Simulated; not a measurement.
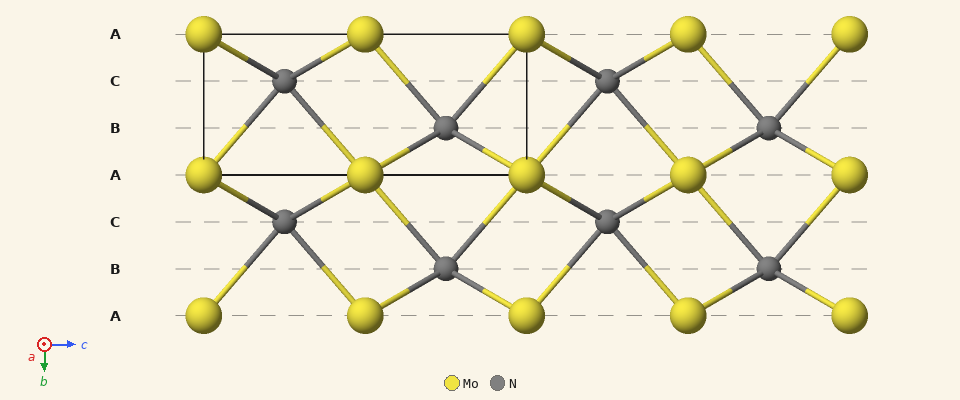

The picture looks along a close-packed row of the hexagonal mesh; c points to the right. The dashed lines mark the three columns A (0, 0), B (1/3, 2/3) and C (2/3, 1/3). The sequence starts with the first layer at or above the cell's origin.

MoN: coordinates from a relaxation with DFT PBE, scalar-relativistic, plane waves, PAW.

Question: Read off the stacking sequence over one period.

Answer: Mo(A) – N(C) – Mo(A) – N(B) (four layers in 5.68 Å).

Question: How are the N layers alone stacked?

Answer: N layers alone: CB, the hexagonal close-packed type.

Question: Which positions between or in the N layers do the other atoms fill?

Answer: Mo: two octahedral sites in each hexagonal cell.

Heights of the layers:

```json
{"layer": "1", "atoms (column)": "Mo(A)", "height (Å)": "0.00", "to next (Å)": "1.42"}
{"layer": "2", "atoms (column)": "N(C)", "height (Å)": "1.42", "to next (Å)": "1.42"}
{"layer": "3", "atoms (column)": "Mo(A)", "height (Å)": "2.84", "to next (Å)": "1.42"}
{"layer": "4", "atoms (column)": "N(B)", "height (Å)": "4.26", "to next (Å)": "1.42"}
```

The PBE cell relaxation behind this (4 atoms in its input) needed 35 s of wall time on one thread of Intel Xeon 6975P-C (Granite Rapids). The command was `dft run input.yaml --threads 1 --pin off --max-ram 2560MiB --backend cpu --events-out ev --progress --plain --runs-dir out`. The host was shared, so the time is rough. The program was a development build.
